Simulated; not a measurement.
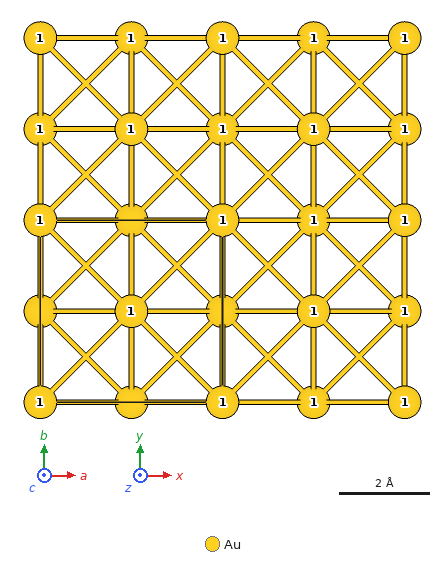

A scan of solid Au (Fm-3m): the cell is strained equally along x and y and separately along z, with the atoms kept at their fractional coordinates. x, y and z are the Cartesian axes of the input. The picture shows the reference cell. Style: ball-and-stick. Shown: the conventional cell (4 times the calculation's cell), repeated 2 × 2 × 1 with one cell outlined, along the c axis. Lengths and directions refer to the drawn axes.

Theory: DFT PBE, scalar-relativistic, plane waves, PAW. Settings: plane-wave cutoff 420 eV; k-point mesh 20 × 20 × 20; occupations gaussian; smearing width 0.15 eV; no spin polarisation. Energies (free energies at the smearing named) are counted from the cell as listed in its source, which wasn't relaxed.

Input
```yaml
crystal:
  lattice:
    - [0.0, 2.0455, 2.0455]
    - [2.0455, 0.0, 2.0455]
    - [2.0455, 2.0455, 0.0]
  atoms:
    - { symbol: Au, position: [0.0, 0.0, 0.0] }
basis:
  ecutwfc: 420
kpoints:
  mp_grid: { grid: [20, 20, 20] }
hamiltonian:
  xc: pbe
scf:
  occupations: { method: gaussian, width: 0.15 }
output:
  forces: true
  stress: true
  eigenvalues: true
  write_density: true
  write_potential: true
  elf: true
  volumetric_format: npy
```

Command:
```bash
dft run input.yaml --threads 1 --pin off --max-ram 2560MiB --backend cpu --events-out ev --progress --plain --runs-dir out
```

Give the energy at each point on a grid with rows −0.030, −0.015, 0.000, 0.015, 0.030 and columns −0.030, −0.015, 0.000, 0.015, 0.030 (strain along x and y; strain along z).

Answer. Rows: strain along x and y; columns: strain along z; values in meV/atom.

|  | −0.030 | −0.015 | 0.000 | 0.015 | 0.030 |
| --- | --- | --- | --- | --- | --- |
| −0.030 | 165.3 | 124.5 | 90.6 | 63.1 | 41.5 |
| −0.015 | 89.1 | 58.8 | 34.8 | 16.4 | 3.2 |
| 0.000 | 36.0 | 15.3 | 0.0 | −10.3 | −16.0 |
| 0.015 | 2.8 | −9.4 | −16.8 | −19.9 | −18.9 |
| 0.030 | −13.3 | −18.0 | −18.4 | −15.0 | −8.2 |

In pairs of (strain along x and y; strain along z): the lowest computed point lies at (0.015, 0.015) (−19.9 meV/atom), the highest at (−0.030, −0.030) (165.3 meV/atom). The valley is tilted: raising the in-plane strain is made harder by raising the strain along z. Over the ranges scanned the energy rises more along the first axis, the in-plane strain. The pressure runs from −5.0 GPa at (0.030, 0.030) to 29.5 GPa at (−0.030, −0.030).

As a map, interpolated between the computed points (dots):

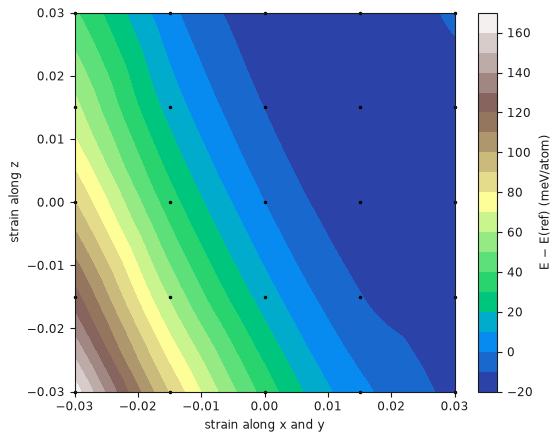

Cost: 25 of the runs behind this (PBE single point) took 1.4 to 5.8 s of wall time each (median 3.6 s), on one thread of Arm Neoverse V1 or Intel Xeon 6975P-C (Granite Rapids). The hosts were shared with other jobs. The program was a development build.
